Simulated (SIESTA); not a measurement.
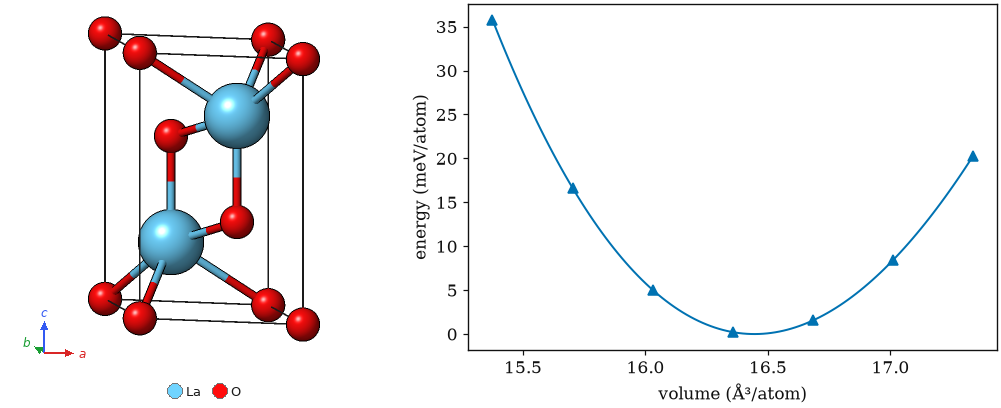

The figure shows the energy against volume for La₂O₃, space group P-3m1 (No. 164). The conventional cell is drawn beside the plot.

Structure:
```cif
data_structure
_symmetry_space_group_name_H-M 'P 1'
_symmetry_Int_Tables_number 1
_cell_length_a 3.9308
_cell_length_b 3.9308
_cell_length_c 6.1120
_cell_angle_alpha 90.000
_cell_angle_beta 90.000
_cell_angle_gamma 120.000
_cell_volume 81.78
loop_
_atom_site_label
_atom_site_type_symbol
_atom_site_fract_x
_atom_site_fract_y
_atom_site_fract_z
_atom_site_occupancy
La1 La 0.33333 0.66667 0.24624 1
La2 La 0.66667 0.33333 0.75376 1
O1 O 0.00000 0.00000 0.00000 1
O2 O 0.33333 0.66667 0.64589 1
O3 O 0.66667 0.33333 0.35411 1
```

Method: DFT in numerical atomic orbitals with pseudopotentials, no spin polarisation; energies at scaled volumes of the given cell, shape and fractions fixed, counted from the fit's minimum, third-order Birch-Murnaghan fit (SIESTA 5.4.2). Level: LDA.

k mesh 6×6×4; occupations Fermi–Dirac; smearing width 0.05 eV; potentials PseudoDojo 0.4 standard, converted to PSML, two zetas on semicore shells; program settings basis DZP, mesh cutoff 800 Ry.

This calculation gives: equilibrium volume 16.45 Å³/atom and bulk modulus 147 GPa.

Now the level changes from LDA to PBEsol. What happens?

The equilibrium volume rises from 16.45 to 16.79 Å³/atom (+2.1 %) and the bulk modulus falls from 147 to 138 GPa (−6.1 %).

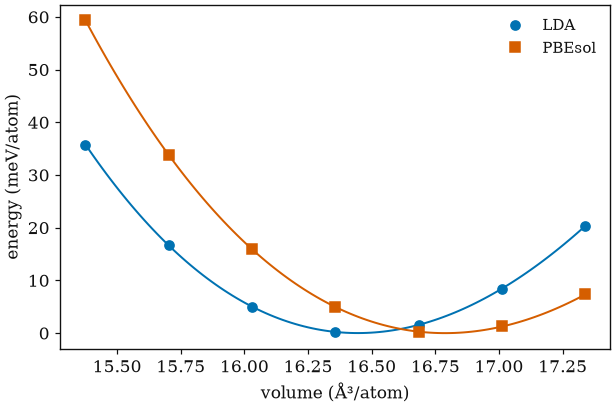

The two results together.

For LDA, limits of the calculation: mulliken charges of long orbitals; potentials made for another functional; the atomic fractions, and in a volume scan the shape, are frozen while scaling, which makes layered, chain and framework solids too stiff.

For PBEsol, limits of the calculation: mulliken charges of long orbitals; the atomic fractions, and in a volume scan the shape, are frozen while scaling, which makes layered, chain and framework solids too stiff.

V0 and the bulk modulus come from third-order Birch–Murnaghan fits.

Wall time of the runs with 5 atoms in the input: PBEsol single point (7 runs), 2.1 to 2.5 min each; LDA single point (7 runs), 4.8 to 6.3 min each; PBEsol equation of state, 16 min; LDA equation of state, 39 min. They ran on one thread of Arm Neoverse V1 or Intel Xeon at 2.5 GHz (Skylake/Cascade Lake). This isn't a like-for-like benchmark. The hosts were shared with other jobs.
